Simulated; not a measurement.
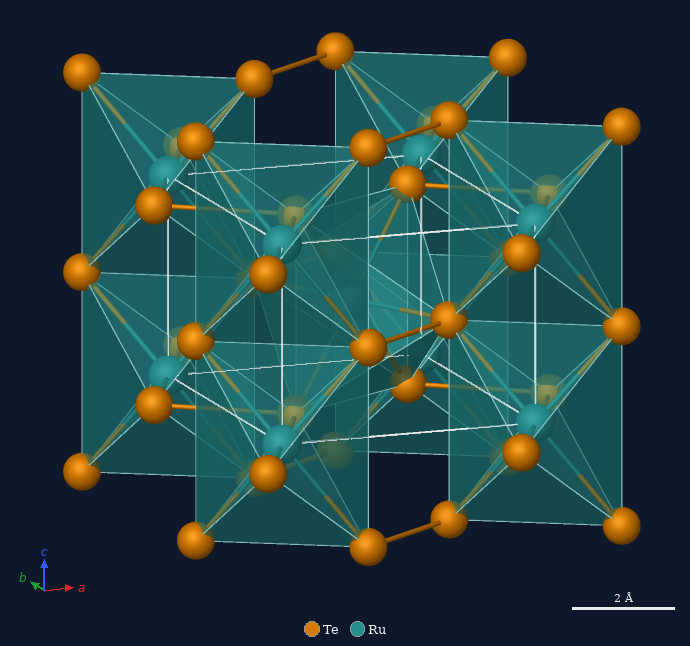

The crystal in a polyhedral representation, seen slightly off an axis. The edges of the conventional unit cell are marked. Some neighbours outside the box are added.

Te2Ru, space group Pnnm (No. 58), a = 5.332 Å, b = 6.441 Å, c = 4.040 Å, α = 90.00°, β = 90.00°, γ = 90.00°. Origin of the cell: a structure listed in the Materials Project. Earlier steps of the study, as a rule a relaxation of our own, may have changed the cell and positions, so they can lie some per cent off the listed ones. It was run through an electronic-structure code as a DFT input.

This one geometry was computed with an electronic-structure code (DFT, plane waves, PAW) at three levels of theory: PBE, r2SCAN and HSE06. It was relaxed beforehand with r2SCAN.

Which level gives the highest pressure at this volume, and what does that say about its equilibrium volume?

Highest: PBE (1.5 GPa), which points to the largest equilibrium volume. Lowest, with the smallest volume: HSE06 (-2.6 GPa). Levels within 0.5 GPa of each other can't be told apart.

How does the band gap change with the level of theory?

PBE: a gap of 0.27 eV, indirect; r2SCAN: a gap of 0.52 eV, indirect; HSE06: a gap of 1.07 eV, indirect.

Collect the results in a table.

| level | cutoff (eV) | k-mesh of the run's cell | gap (eV) | pressure (GPa) |
| --- | --- | --- | --- | --- |
| PBE | 420 | 6×4×6 | 0.27 | 1.5 |
| r2SCAN | 500 | 6×4×6 | 0.52 | 0.0 |
| HSE06 | 420 | 4×2×4 | 1.07 | -2.6 |

Gaps are taken on the k-mesh, the band path or extra points of each run.

Wall time of the runs with 6 atoms in the input: PBE single point, 7.7 s; r2SCAN single point, 18 s; HSE06 single point, 2.3 min. They ran on 4 threads of Arm Neoverse V1. Launch command: `dft run input.yaml --threads 4 --pin off --max-ram 4608MiB --backend cpu --events-out ev --progress --plain --runs-dir out`. This isn't a like-for-like benchmark. The hosts were shared, and the program was a development build.
